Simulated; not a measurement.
# FeCo: single-point calculation (part 4 of 4)

The same run, continued: FeCo (Pm-3m, 2 atoms in the cell); DFT, r2SCAN, plane waves, PAW, Ueff = 8 eV on Fe d; cutoff 500 eV, 12×12×12 k-mesh, Gaussian smearing of 0.05 eV, collinear spins. The structure derives from an entry of the Crystallography Open Database. The run did not end well.

Geometry of the input (Å; fractional positions):
```
2.8379  0.0000  0.0000
0.0000  2.8379  0.0000
0.0000  0.0000  2.8379
Fe 0.5000  0.5000  0.5000
Co 0.0000  0.0000  0.0000
```

**Log, continued**
```
SCF iter  93: F=—  HF=-9618.522517 eV  |F-HF|=—  |Δ(HF+E_count)|=   3.44e-2  Δρ=4.17e-2 (↑4.17e-2 ↓3.81e-2)  dr2=4.61e-1  dr2_τ=4.15e-3  dr2_m=2.23e-1  M=4.407 μB ∫|m|=4.912 μB  β_m=1.20  ethr=2.49e-5  ⟨swp⟩=1.9  Hψ=4636  notcnv=0  defer=169  κ⁻¹=9.1e-9(r=8)
SCF iter  94: F=—  HF=-9618.499718 eV  |F-HF|=—  |Δ(HF+E_count)|=   2.28e-2  Δρ=4.50e-2 (↑4.50e-2 ↓4.17e-2)  dr2=5.49e-1  dr2_τ=4.88e-3  dr2_m=2.61e-1  M=4.411 μB ∫|m|=4.930 μB  β_m=1.20  ethr=2.49e-5  ⟨swp⟩=1.2  Hψ=3823  notcnv=0  defer=169  κ⁻¹=8.3e-9(r=8)
SCF iter  95: F=—  HF=-9618.589765 eV  |F-HF|=—  |Δ(HF+E_count)|=   9.00e-2  Δρ=3.30e-2 (↑3.30e-2 ↓2.91e-2)  dr2=2.85e-1  dr2_τ=2.53e-3  dr2_m=1.34e-1  M=4.376 μB ∫|m|=4.840 μB  β_m=1.20  ethr=2.49e-5  ⟨swp⟩=2.1  Hψ=6479  notcnv=0  defer=171  κ⁻¹=8.3e-8(r=8)
SCF iter  96: F=—  HF=-9618.583037 eV  |F-HF|=—  |Δ(HF+E_count)|=   6.73e-3  Δρ=3.36e-2 (↑3.36e-2 ↓2.92e-2)  dr2=2.78e-1  dr2_τ=2.59e-3  dr2_m=1.40e-1  M=4.384 μB ∫|m|=4.852 μB  β_m=1.20  ethr=2.49e-5  ⟨swp⟩=1.0  Hψ=5044  notcnv=0  defer=171  κ⁻¹=1.1e-7(r=8)
SCF iter  97: F=—  HF=-9618.570579 eV  |F-HF|=—  |Δ(HF+E_count)|=   1.25e-2  Δρ=3.48e-2 (↑3.48e-2 ↓3.05e-2)  dr2=2.92e-1  dr2_τ=2.83e-3  dr2_m=1.54e-1  M=4.397 μB ∫|m|=4.871 μB  β_m=1.20  ethr=2.49e-5  ⟨swp⟩=1.0  Hψ=3685  notcnv=0  defer=171  κ⁻¹=3.4e-7(r=8)
SCF iter  98: F=—  HF=-9618.899620 eV  |F-HF|=—  |Δ(HF+E_count)|=   3.29e-1  Δρ=6.40e-2 (↑6.40e-2 ↓5.87e-2)  dr2=9.27e-1  dr2_τ=9.45e-3  dr2_m=5.65e-1  M=3.254 μB ∫|m|=3.587 μB  β_m=1.20  ethr=2.49e-5  ⟨swp⟩=1.2  Hψ=13623  notcnv=0  κ⁻¹=4.6e-8(r=8)
SCF iter  99: F=—  HF=-9618.595243 eV  |F-HF|=—  |Δ(HF+E_count)|=   3.04e-1  Δρ=3.32e-2 (↑3.32e-2 ↓3.05e-2)  dr2=3.51e-1  dr2_τ=2.79e-3  dr2_m=1.27e-1  M=4.367 μB ∫|m|=4.830 μB  β_m=1.20  ethr=2.49e-5  ⟨swp⟩=1.2  Hψ=13850  notcnv=0  κ⁻¹=4.2e-8(r=8)
SCF iter 100: F=—  HF=-9618.493705 eV  |F-HF|=—  |Δ(HF+E_count)|=   1.02e-1  Δρ=4.44e-2 (↑4.44e-2 ↓4.29e-2)  dr2=5.21e-1  dr2_τ=5.33e-3  dr2_m=2.72e-1  M=4.412 μB ∫|m|=4.932 μB  β_m=1.20  ethr=2.49e-5  ⟨swp⟩=1.1  Hψ=11464  notcnv=0  κ⁻¹=2.9e-7(r=8)
SCF iter 101: F=—  HF=-9618.613356 eV  |F-HF|=—  |Δ(HF+E_count)|=   1.20e-1  Δρ=2.90e-2 (↑2.90e-2 ↓2.66e-2)  dr2=1.97e-1  dr2_τ=2.07e-3  dr2_m=1.14e-1  M=4.351 μB ∫|m|=4.803 μB  ethr=3.03e-6  ⟨swp⟩=1.2  Hψ=12767  notcnv=0
Mixer restart at iter 101: flushing history
iteration 101: the SCF's residuals had fallen too slowly under its mixing. It goes on by minimising its free energy, and can end on another state than longer mixing would; under `scf.algorithm: density_mixing` no SCF does so, but by `scf.convergence.dm_fallback`
SCF iter 102: F=—  HF=-9618.795518 eV  |F-HF|=—  |Δ(HF+E_count)|=   1.82e-1  Δρ=5.06e-2 (↑3.64e-2 ↓5.06e-2)  dr2=7.20e-1  dr2_τ=4.31e-3  dr2_m=2.12e-1  M=3.819 μB ∫|m|=4.174 μB  ethr=3.03e-6  ⟨swp⟩=4.7  Hψ=32354  notcnv=0
SCF iter 103: F=—  HF=-9619.882024 eV  |F-HF|=—  |Δ(HF+E_count)|=    1.09e0  Δρ=2.50e-2 (↑2.41e-2 ↓2.50e-2)  dr2=2.21e-2  dr2_τ=1.20e-3  dr2_m=1.15e-1  M=1.874 μB ∫|m|=2.541 μB  ethr=3.03e-6  ⟨swp⟩=5.7  Hψ=30641  notcnv=0
SCF iter 104: F=—  HF=-9620.130974 eV  |F-HF|=—  |Δ(HF+E_count)|=   2.49e-1  Δρ=5.28e-2 (↑3.72e-2 ↓5.28e-2)  dr2=7.39e-1  dr2_τ=5.22e-3  dr2_m=2.47e-1  M=0.648 μB ∫|m|=1.879 μB  ethr=3.03e-6  ⟨swp⟩=5.8  Hψ=28141  notcnv=0
SCF iter 105: F=—  HF=-9621.478375 eV  |F-HF|=—  |Δ(HF+E_count)|=    1.35e0  Δρ=2.48e-1 (↑2.48e-1 ↓6.12e-2)  dr2=1.83e1  dr2_τ=8.06e-2  dr2_m=1.96e0  M=-0.277 μB ∫|m|=2.497 μB  ethr=3.03e-6  ⟨swp⟩=6.3  Hψ=30955  notcnv=0
SCF iter 106: F=—  HF=-9620.748130 eV  |F-HF|=—  |Δ(HF+E_count)|=   7.30e-1  Δρ=2.47e-2 (↑1.49e-2 ↓2.47e-2)  dr2=1.40e-2  dr2_τ=8.14e-4  dr2_m=8.10e-2  M=-0.899 μB ∫|m|=2.622 μB  ethr=3.03e-6  ⟨swp⟩=6.7  Hψ=30443  notcnv=0
SCF iter 107: F=—  HF=-9620.794035 eV  |F-HF|=—  |Δ(HF+E_count)|=   4.59e-2  Δρ=3.97e-3 (↑3.97e-3 ↓1.10e-3)  dr2=5.31e-3  dr2_τ=2.51e-5  dr2_m=4.60e-4  M=-0.945 μB ∫|m|=2.874 μB  ethr=3.03e-6  ⟨swp⟩=5.4  Hψ=24579  notcnv=0
SCF iter 108: F=—  HF=-9620.793745 eV  |F-HF|=—  |Δ(HF+E_count)|=   2.89e-4  Δρ=6.36e-4 (↑6.36e-4 ↓4.05e-4)  dr2=1.33e-4  dr2_τ=4.65e-7  dr2_m=7.58e-6  M=-0.937 μB ∫|m|=2.880 μB  ethr=3.03e-6  ⟨swp⟩=4.0  Hψ=21748  notcnv=0
SCF iter 109: F=—  HF=-9620.793711 eV  |F-HF|=—  |Δ(HF+E_count)|=   3.42e-5  Δρ=9.15e-5 (↑5.65e-5 ↓9.15e-5)  dr2=2.45e-6  dr2_τ=2.49e-8  dr2_m=2.40e-7  M=-0.938 μB ∫|m|=2.880 μB  ethr=4.04e-7  ⟨swp⟩=3.1  Hψ=19146  notcnv=0
```

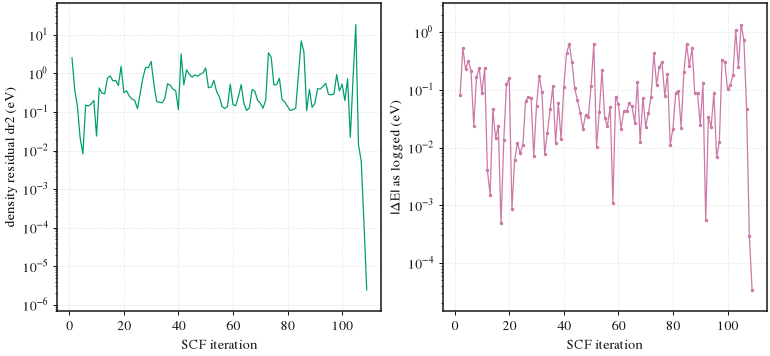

*Convergence of the self-consistent field: density residual dr2 and size of the energy change against the SCF iteration.*

The run ended after 109 iterations.

```
Error: SIGTERM received: cancelled by the caller after 109 completed SCF iterations
```

**Outcome**

| quantity | value |
| --- | --- |
| outcome | stopped at the time limit |
| space group (tolerance 0.01 Å) | Pm-3m (221) |
| wall time | 61 s (CPU time 3.9 min) |
| peak memory | 0.65 GiB |

**Diagnosis**

Settings noted for this run: scf.mixing.preconditioner = "kerker_dos", hamiltonian.hubbard = {"sites": [{"species": "Fe", "l": "d", "u_eff": 8.0}], "double_counting": "amf"}. The run was cut off by its time limit, so the output is incomplete. Notes on the run: cancelled by the caller after 109 completed SCF iterations.

Hardware used: 4 threads of Arm Neoverse V2. The host was shared with other jobs. The program was a development build.
